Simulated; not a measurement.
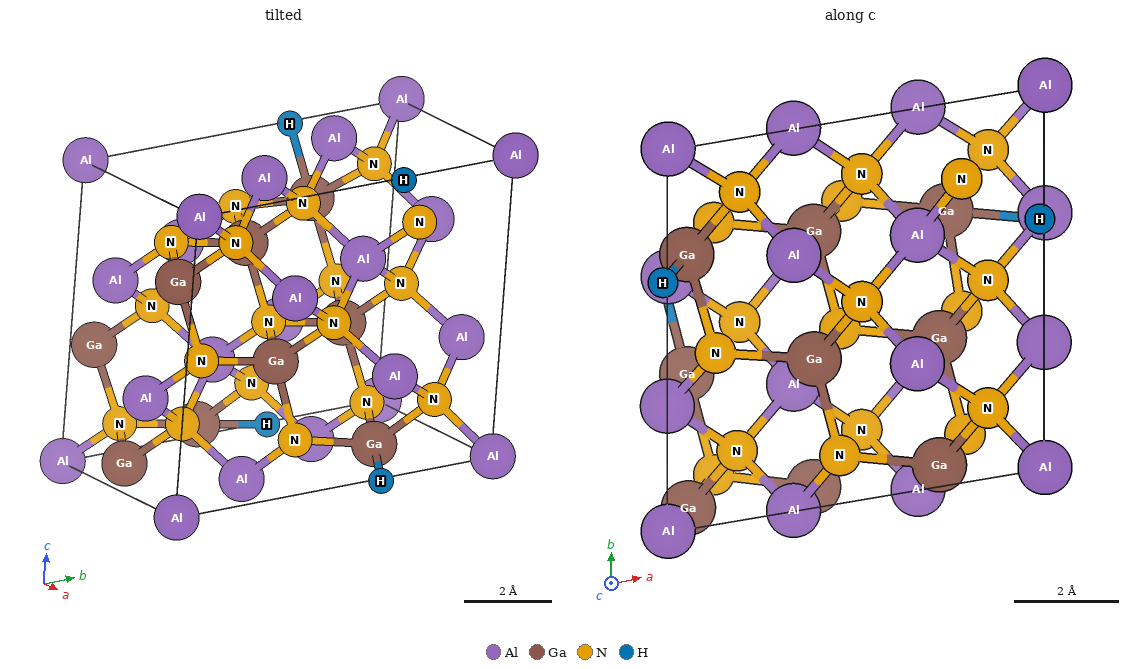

An orthographic ball-and-stick view of the structure, slightly off an axis and along the c axis. The parallelepiped is the simulation cell. Cell: a = 7.526 Å, b = 7.526 Å, c = 7.526 Å, α = 78.44°, β = 78.44°, γ = 78.44°.

The formula is Al9Ga9HN18. Symmetry: R3m (No. 160), rhombohedral (trigonal R) lattice. One cell contains 9 Al, 9 Ga, 1 H, 18 N, 37 atoms in all. Each Al has four N in a tetrahedral arrangement at about 1.9 Å. H bonds to three Ga in a trigonal pyramidal arrangement at about 1.8 Å. Ga takes three kinds of site: three a cell with four N and one H in a distorted trigonal bipyramidal arrangement (about 2.0 Å to N, 1.8 Å to H); three a cell with four N in a tetrahedral arrangement at about 2.0 Å; three a cell with four N in a tetrahedral arrangement at about 1.9 to 2.0 Å. Neighbours within bonding distance: N 4. The bonds build a three-dimensional framework.

The cell started as a structure listed in the Materials Project, repeated into a supercell with a point defect put in. The atoms were relaxed in a fixed cell with DFT PBE, scalar-relativistic, plane waves, PAW.

A run of the PBE relaxation behind this (37 atoms in its input) needed 3.3 min on 4 threads of Arm Neoverse V2, with a peak memory of 1.7 GiB. Launch command: `dft run input.yaml --threads 4 --pin off --max-ram 8192MiB --backend cpu --events-out ev --progress --plain --runs-dir out`. The host was shared, and the program was a development build.
